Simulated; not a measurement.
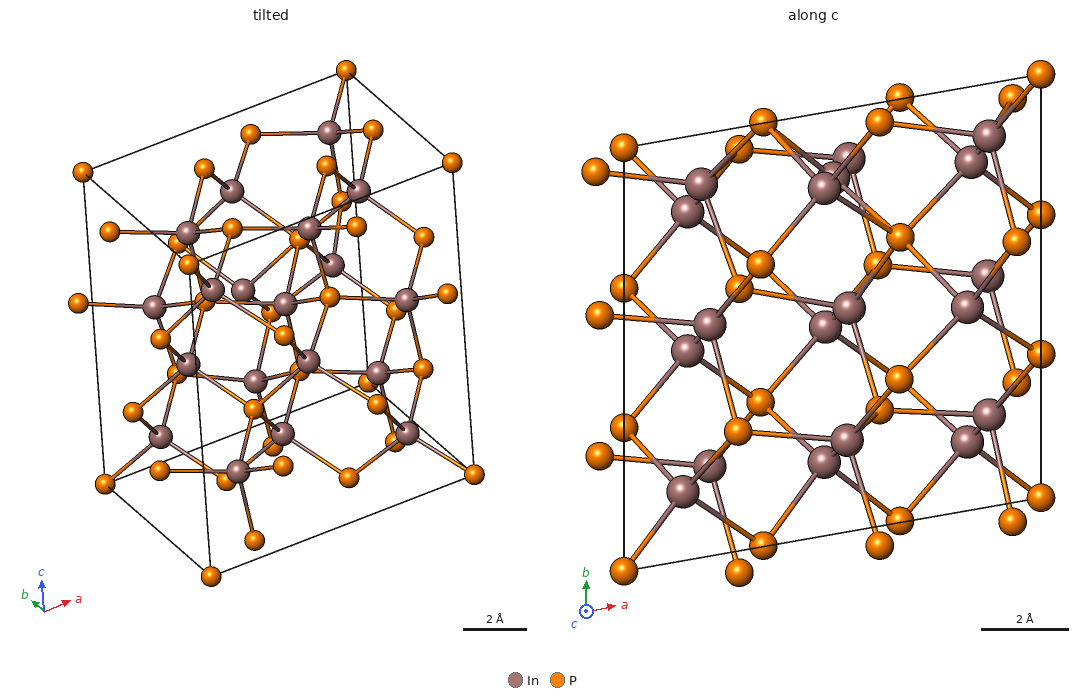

We look at a ball-and-stick model of the crystal slightly off an axis and along the c axis. One simulation cell is framed, with atoms on its boundary repeated. Some neighbours outside the box are added.

- Formula: In$_{19}$P$_{18}$.
- Symmetry: P1 (translations only).
- The cell has 37 atoms, namely 19 In, 18 P.
- The bonds build a three-dimensional framework.

The initial geometry was a structure listed in the Materials Project, repeated into a supercell with a point defect put in. The atoms were relaxed in a fixed cell with the program, DFT PBE, scalar-relativistic, plane waves, PAW.

Cost: a run of the PBE relaxation behind this (37 atoms in its input) took 1.8 min of wall time on 4 threads of Intel Xeon 6975P-C (Granite Rapids), with a peak memory of 3.6 GiB. The host was shared, and the program was a development build.
